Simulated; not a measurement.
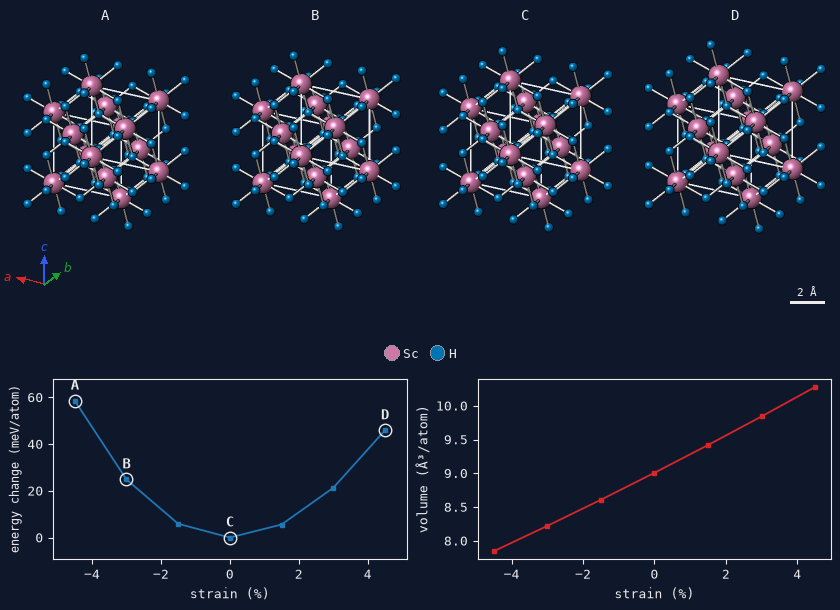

Members of a series of calculations on a crystal of ScH2 (set up in Fm-3m), marked on the first curve. Style: ball-and-stick. Shown: the conventional cell (2 times the calculation's cell), from a free direction. Lengths and directions refer to the drawn axes.

Method: DFT r2SCAN, scalar-relativistic, plane waves, PAW. Set-up: plane-wave cutoff 500 eV; k-point mesh 10 × 10 × 8; occupations gaussian; smearing width 0.1 eV; no spin polarisation.

**Describe the series.**

Equal strain along all axes, cell held, atoms relaxed. A (strain −4.5 %): energy change 58.6 meV/atom, volume 7.84 Å³ per atom. B (strain −3.0 %): energy change 24.9 meV/atom, volume 8.22 Å³ per atom. C (strain 0.0 %): energy change 0.0 meV/atom, volume 9.01 Å³ per atom. D (strain 4.5 %): energy change 45.8 meV/atom, volume 10.28 Å³ per atom. The rest compares A with D. The drawn cell changes as follows: a = b = c 4.549 → 4.978 Å (+9.4 %); the volume changes by +31.0 %. Near-neighbour distances before and after: H–Sc 1.970 → 2.155 Å.

Run times: 7 of the runs behind this (r2SCAN single point; inputs of 6 atoms) took 9.8 to 14 s of wall time each (median 11 s), on one thread (processor not recorded). The program was a development build.
